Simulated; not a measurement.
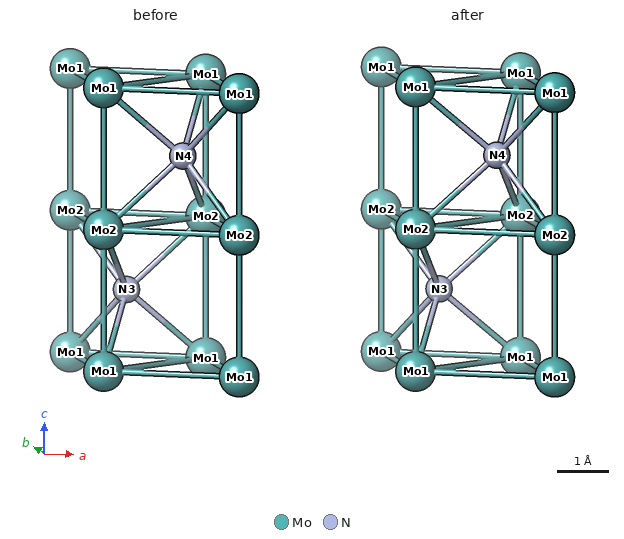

The structure of solid MoN (a generated structure, set up in P6_3/mmc) (coarse preliminary run) before (left) and after (right) a relaxation, at one scale.

A ball-and-stick model of the cell of the calculation, seen slightly off an axis.

Case: Ta → Mo on all its sites, cell and atoms relaxed.

Theory: DFT PBE, scalar-relativistic, plane waves, PAW. Set-up: plane-wave cutoff 420 eV; k-point mesh 12 × 12 × 4; occupations gaussian; smearing width 0.1 eV; no spin polarisation; cell and atoms relaxed; force threshold 0.05 eV/Å; at most 60 steps.

Q: Summarise the run.

A: The atoms keep their places relative to the cell (all moves are under 0.005 Å). The drawn cell changes as follows: a = b 2.788 → 2.861 Å (+2.6 %), c 5.653 → 5.674 Å (+0.4 %); the volume changes by +5.7 %. Near-neighbour distances that change, for instance: Mo1–Mo1 2.788 → 2.861 Å, Mo1–N3 2.142 → 2.177 Å, Mo1–Mo2 2.827 → 2.837 Å. The space group stays P6_3/mmc (No. 194). After 3 accepted moves (4 points after the start) the energy has fallen by 0.156 eV per cell of the calculation. All forces vanish by symmetry, so only the cell relaxes. The pressure goes from 21.54 to 0.32 GPa. The SCF was repeated once at an unchanged geometry on a basis and grid sized afresh for the cell, which shifted the energy by 8.8 meV per cell of the calculation at most. The run took 14 s on 1 thread of Arm Neoverse V2, on a shared host, peak memory 0.33 GiB.
